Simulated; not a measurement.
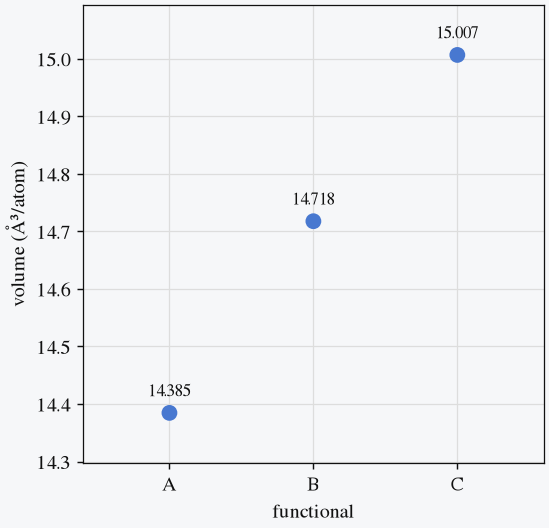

The picture above shows the volume by functional for Re, space group Fm-3m (No. 225). The labels are replaced by letters. In alphabetical order the cases are: LDA; PBE; PBE+D3(BJ).

The cell holds 1 atoms.

How it was computed, with an electronic-structure code: volume and cell lengths of one structure relaxed by several density functionals; plane waves with PAW datasets, Γ-centred k mesh. All runs: no spin polarisation.

```csv
setting,value
occupations,Gaussian
smearing width,0.1 eV
```

The space group named is that of the starting cell.

### Which letter stands for which functional?

A: LDA (14.4 Å³/atom); B: PBE+D3(BJ) (14.7 Å³/atom); C: PBE (15.0 Å³/atom).

Time and hardware: 3 of the runs behind this needed 7.4 to 9.4 s of wall time each, on one thread of Arm Neoverse V1 or Intel Xeon 6975P-C (Granite Rapids). The hosts were shared with other jobs. The program was a development build.
